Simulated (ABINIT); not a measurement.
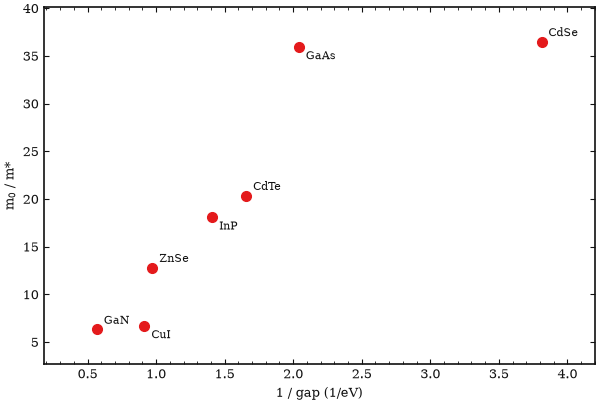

Inverse electron mass at the conduction-band bottom at Γ (harmonic mean of the principal masses, from density-functional perturbation theory in ABINIT) against the inverse direct gap on the same cell, functional and potentials, for zincblende compounds. No spin polarisation, no spin-orbit coupling; potentials: JTH PAW LDA v2.0, PseudoDojo NC SR LDA v0.4.1 standard and PseudoDojo NC SR PBE v0.4.1 standard.

How does the electron mass follow the gap?

The two-band k·p rule m0/m* = 1 + Ep/Eg turns each pair into an energy Ep: CdSe 9.3, GaAs 17.1, CdTe 11.7, InP 12.1, ZnSe 12.2, CuI 6.3 and GaN 9.4 eV, with a median of 11.7 eV. Ep varies from compound to compound, so the gap fixes the mass only roughly.

```
compound  functional  a (Å)  gap at Γ (eV)   m*/m0
    CdSe         LDA  6.141          0.262  0.0274
    GaAs         LDA  5.600          0.490  0.0278
    CdTe         LDA  6.410          0.604   0.049
     InP         PBE  5.861          0.710   0.055
    ZnSe         LDA  5.668          1.028   0.078
     CuI         PBE  6.063          1.093   0.149
     GaN         PBE  4.507          1.759   0.158
```

This Ep is only what the two-band rule gives at this level of theory; tabulated Kane energies are larger. An understated gap makes such a mass too light. Spin-orbit coupling is left out, which matters for I, Te, In, Se and As. The usual form of CdSe is wurtzite, though both occur. The usual form of GaN is wurtzite.

Cost: 14 timed runs behind this (inputs of 2 atoms) took 10 s to 4.4 min of wall time each (median 27 s), on 1 to 4 threads or MPI ranks of various Arm Neoverse and Intel Xeon processors. Among them: LDA single point (4 runs), 12 to 33 s each on 1 to 4 threads or MPI ranks; PBE single point (3 runs), 19 s to 2 min each on one thread. Launch command of the longest: `abinit run.abi > log 2>&1`. The times give a sense of scale, and aren't a controlled comparison. The hosts were shared with other jobs.
